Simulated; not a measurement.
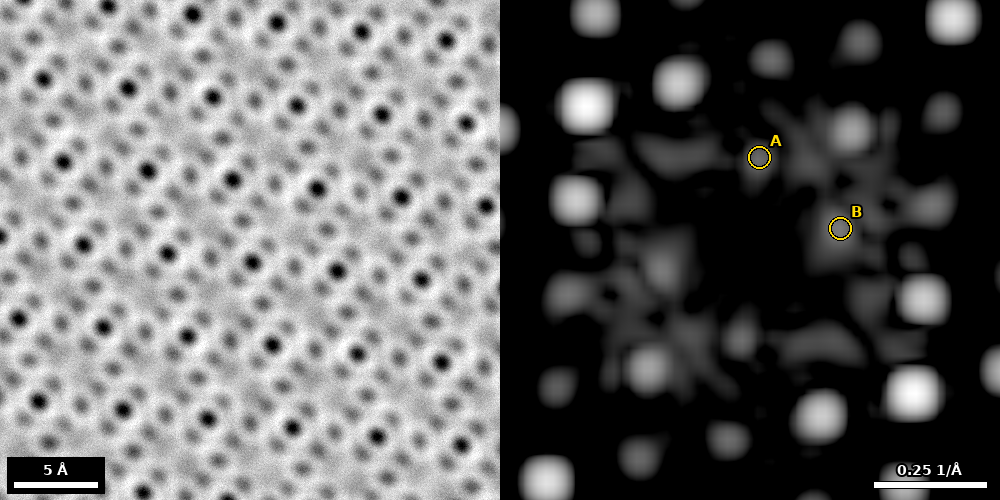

Phase-contrast TEM-like image of MgCr2O4 (Fd-3m, No. 227) along [110]. Simulated in the weak-phase-object approximation with neutral-atom potentials: 200 kV, Cs = 40 µm, defocus −120 Å (negative is underfocus), defocus spread 12 Å, aperture 0.96 1/Å. Shot noise and the speckle of an amorphous layer were added. Model: the input geometry of an electronic-structure calculation (not necessarily at equilibrium).

The right panel is the modulus of the image's Fourier transform on a logarithmic scale.

a = 8.334 Å, b = 8.334 Å, c = 8.334 Å, α = 90.00°, β = 90.00°, γ = 90.00°

**Index the marked spots and give their plane spacings (the zone axis points at the viewer; indices equivalent by symmetry, or all signs reversed, are as good).**

A: (-1 1 1), d = 4.81 Å; B: (-1 1 -1), d = 4.81 Å. A and B enclose 71°, and every spot obeys the zone law hu + kv + lw = 0 for [110].

The calculation behind this (14 atoms in its input) took 3.5 s (wall time) on 2 threads of Arm Neoverse V1, with a peak memory of 0.46 GiB. The host was shared with other jobs. The program was a development build.
